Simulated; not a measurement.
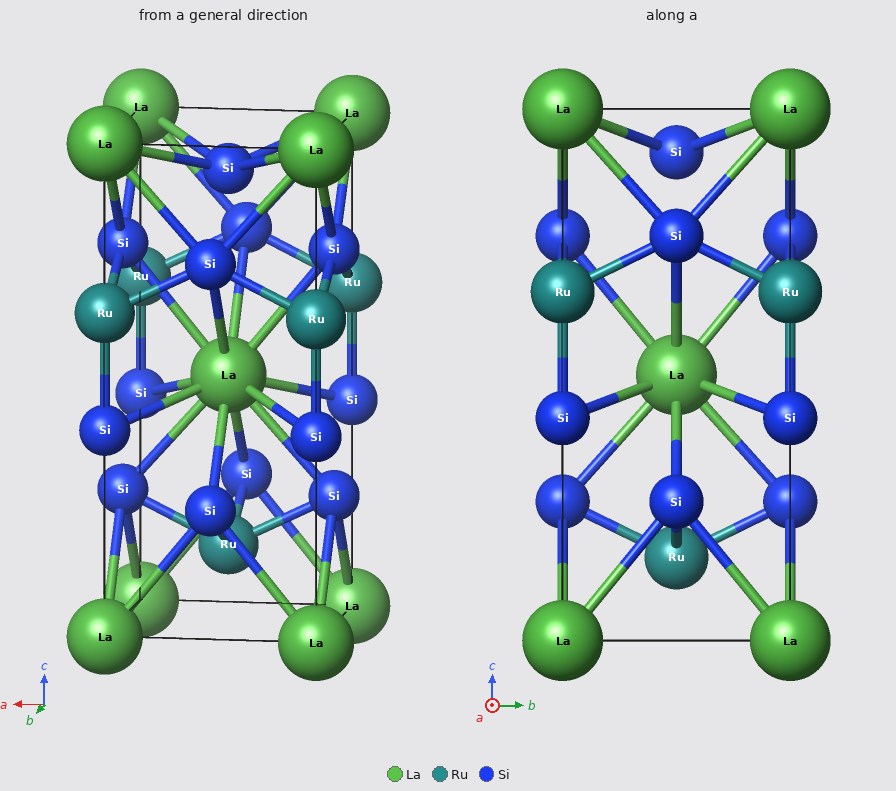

Structure drawing (ball-and-stick), viewed from a general direction and along the a axis. Thin lines show the conventional unit cell, with boundary atoms drawn in all their periodic places.

Lattice: a = 4.265 Å, b = 4.265 Å, c = 9.964 Å, α = 90.00°, β = 90.00°, γ = 90.00°.

The bonds drawn are La–Si up to 4.02 Å, Ru–Si up to 2.99 Å (cut-off distances).

### Work out the formula from the picture.

LaSi3Ru. The cell holds 2 La, 6 Si, 2 Ru, counting shared atoms by their share.

### What kind of lattice is this?

Body-centred tetragonal.

### Which space group does it belong to?

I4mm (No. 107), with La on 2a, Ru on 2a, Si on 2a and Si on 4b.

### How is La coordinated?

Twelve Si at about 3.1 to 3.4 Å.

### How far does the bonding extend?

The bonds build a three-dimensional framework.

The structure comes from a structure listed in the Materials Project. Earlier steps of the study may have refined or changed the cell and positions. A calculation with the program used it as input.

The r2SCAN single point behind this (5 atoms in its input) took 7.2 s (wall time) on 8 threads of Intel Xeon Platinum 8488C (Sapphire Rapids), with a peak memory of 0.97 GiB. The host was shared with other jobs. The program was a development build.
